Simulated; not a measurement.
System: TaNiTe$_{5}$.

Input

```
crystal:
  lattice:
    - [1.8241849045, -6.5555697292, 0.0]
    - [1.8241849045, 6.5555697292, 0.0]
    - [0.0, 0.0, 15.0990989233]
  atoms:
    - { symbol: Ta, position: [0.4887915153, 0.5112084847, 0.25] }
    - { symbol: Ta, position: [0.5112084847, 0.4887915153, 0.75] }
    - { symbol: Ni, position: [0.0, 0.0, 0.5] }
    - { symbol: Ni, position: [0.0, 0.0, 0.0] }
    - { symbol: Te, position: [0.6041438032, 0.3958561968, 0.5757348444] }
    - { symbol: Te, position: [0.898388949, 0.101611051, 0.6441529756] }
    - { symbol: Te, position: [0.3958561968, 0.6041438032, 0.4242651556] }
    - { symbol: Te, position: [0.3958561968, 0.6041438032, 0.0757348444] }
    - { symbol: Te, position: [0.6041438032, 0.3958561968, 0.9242651556] }
    - { symbol: Te, position: [0.8262665636, 0.1737334364, 0.25] }
    - { symbol: Te, position: [0.101611051, 0.898388949, 0.1441529756] }
    - { symbol: Te, position: [0.1737334364, 0.8262665636, 0.75] }
    - { symbol: Te, position: [0.898388949, 0.101611051, 0.8558470244] }
    - { symbol: Te, position: [0.101611051, 0.898388949, 0.3558470244] }
basis:
  ecutwfc: 420
kpoints:
  mp_grid: { grid: [10, 10, 4] }
  band_path:
    path:
      - [[0.0, 0.0, 0.0], [-0.5, 0.5, 0.0], [-0.26935784, 0.73064216, 0.0]]
      - [[0.26935784, 0.26935784, 0.0], [0.0, 0.0, 0.0], [0.0, 0.0, 0.5], [0.26935784, 0.26935784, 0.5]]
      - [[-0.26935784, 0.73064216, 0.5], [-0.5, 0.5, 0.5], [-0.5, 0.5, 0.0]]
      - [[0.0, 0.0, 0.0], [0.0, 0.5, 0.0], [0.0, 0.5, 0.5], [0.0, 0.0, 0.5], [-0.5, 0.5, 0.5]]
    npoints: 10
hamiltonian:
  xc: pbesol
scf:
  occupations: { method: gaussian, width: 0.1 }
  n_extra_bands: 35
output:
  forces: true
  stress: true
  eigenvalues: true
  populations: true
  dos: { projected: true, de: 0.02, nscf_kmesh: { grid: [15, 15, 6] } }
  bader: false
  write_density: true
  write_potential: true
  elf: true
  volumetric_format: npy
```

Command:

```sh
dft run input.yaml --threads 8 --pin off --max-ram 22528MiB --backend cpu --events-out ev --progress --plain --runs-dir out
```

Below, planes, directions and counts refer to the conventional cell (a = 3.65 Å, b = 13.11 Å, c = 15.10 Å, α = 90.00°, β = 90.00°, γ = 90.00°).

Space group Cmcm; a cell that goes back to a database of computed crystals (as listed there, or changed since), not necessarily the ambient phase; computed without spin polarisation.

The calculation used an electronic-structure code, DFT PBEsol, scalar-relativistic, plane waves, PAW.

### What can the converged valence pseudo-density and electron localisation function tell about the bonding?

Ni–Te (2.55 Å): the density is about 0.45 e/Å³ at the midpoint; the ELF reaches about 0.60 near the midpoint.
Te–Te (3.20 Å): ρ is about 0.21 e/Å³ halfway; the ELF is about 0.25 at the midpoint (no localised pair shows between them).
Ta–Te (2.90 Å): ρ at the midpoint is about 0.36 e/Å³; the ELF peaks at about 0.75 between the atoms.

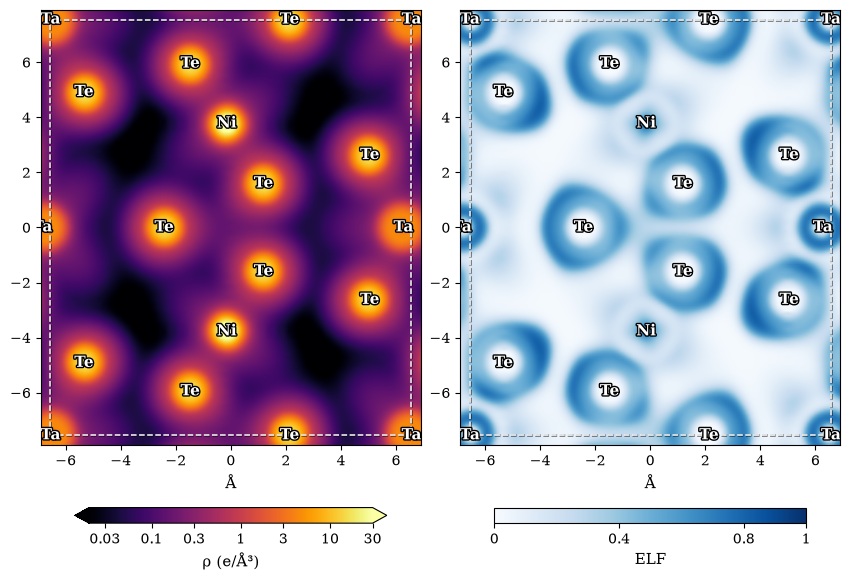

Computed valence pseudo-density and electron localisation function on the (100) plane of the conventional cell, in this order. 

Time and hardware: the PBEsol single point behind this (14 atoms in its input) took 4.6 min (wall time) on 8 threads of Arm Neoverse V1, with a peak memory of 7.9 GiB. The host was shared, and the program was a development build.
